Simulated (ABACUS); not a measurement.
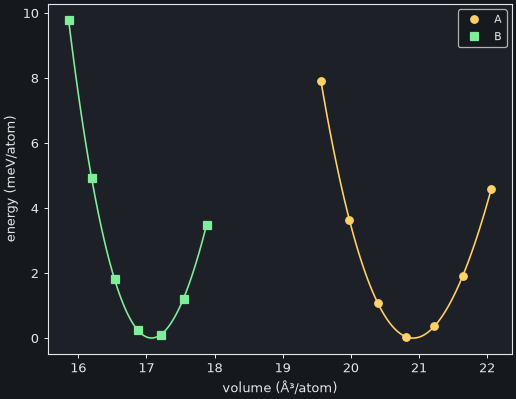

The figure compares two calculations of the energy against volume, each curve from its own zero. The first is for LiCl, space group Fm-3m (No. 225).

The cell holds 2 atoms.

Calculation (ABACUS 3.10.1): DFT in plane waves or numerical atomic orbitals with pseudopotentials, no spin polarisation; energies at scaled volumes of the given cell, shape and fractions fixed, counted from the fit's minimum, third-order Birch-Murnaghan fit. Level: PBE.

- k mesh: 9×9×9
- occupations: Fermi–Dirac
- smearing width: 0.05 eV
- potentials: PseudoDojo NC SR 0.4.1 PBE standard
- wave cutoff: 1007 eV
- density cutoff: 4027 eV
- program settings: basis pw

In the second, Cl is replaced by Br on all its sites, which gives LiBr in the same structure.

Which of A and B is the second calculation, and what did the change do?

A. The equilibrium volume rises from 17.08 to 20.91 Å³/atom (+22 %) and the bulk modulus falls from 31.7 to 25.7 GPa (−19 %).

V0 and the bulk modulus come from third-order Birch–Murnaghan fits.

Cost: 16 timed runs behind this (PBE equation of state; inputs of 2 atoms) took 3.2 to 32 s of wall time each (median 4.2 s), on 4 MPI ranks of Intel Xeon Platinum 8488C (Sapphire Rapids). Launch command: `OMP_NUM_THREADS=1 mpirun -np 4 abacus > log`. The hosts were shared with other jobs.
